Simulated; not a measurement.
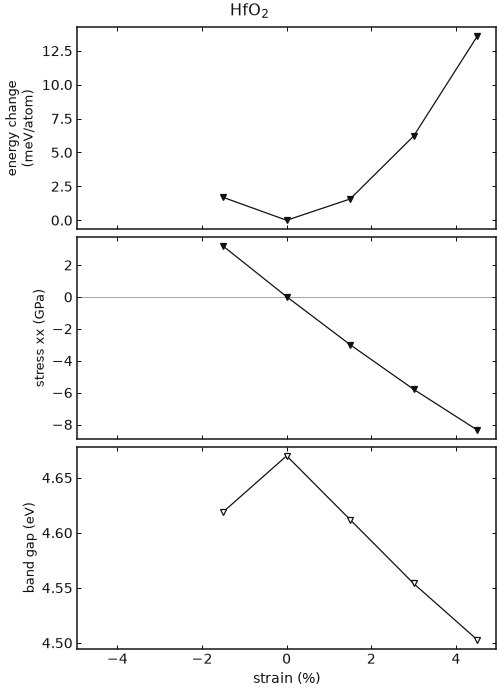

The plot gives the computed energy change, stress xx and band gap against strain for HfO₂, space group P4_2/nmc (No. 137).

Starting cell:
```xyz
6
Lattice="3.6043 0.0000 0.0000 0.0000 3.6043 0.0000 0.0000 0.0000 5.2640" Properties=species:S:1:pos:R:3 pbc="T T T"
Hf    1.8022    1.8022    2.6320
Hf    0.0000    0.0000    0.0000
O     0.0000    1.8022    3.6493
O     1.8022    0.0000    4.2467
O     1.8022    0.0000    1.6147
O     0.0000    1.8022    1.0173
```

Calculation: energy, stress and cell of a relaxed crystal along a series of strains, atoms and what the cell freedom names relaxed within the symmetry; stress is positive in compression; plane waves with PAW datasets, Γ-centred k mesh; energies extrapolated to zero smearing. Level: PBE, no spin polarisation.

wave cutoff 420 eV; k mesh 6×6×4; occupations Gaussian; smearing width 0.02 eV; strain kind uniaxial along a; cell freedom lengths b and c free, angles held.

The points at strain −4.5 % and −3.0 % are left out of the plot. What values does the calculation give there?

```tsv
strain (%)	energy change (meV/atom)	stress xx (GPa)	band gap (eV)
-4.5	15.99	9.98	4.511
-3.0	6.97	6.53	4.566
```

Wall time of the runs with 6 atoms in the input: PBE single point, 5.1 s; PBE cell relaxation (6 runs), 66 to 93 s each. They ran on one thread of Arm Neoverse V2. The times give a sense of scale, and aren't a controlled comparison. The hosts were shared, and the program was a development build.
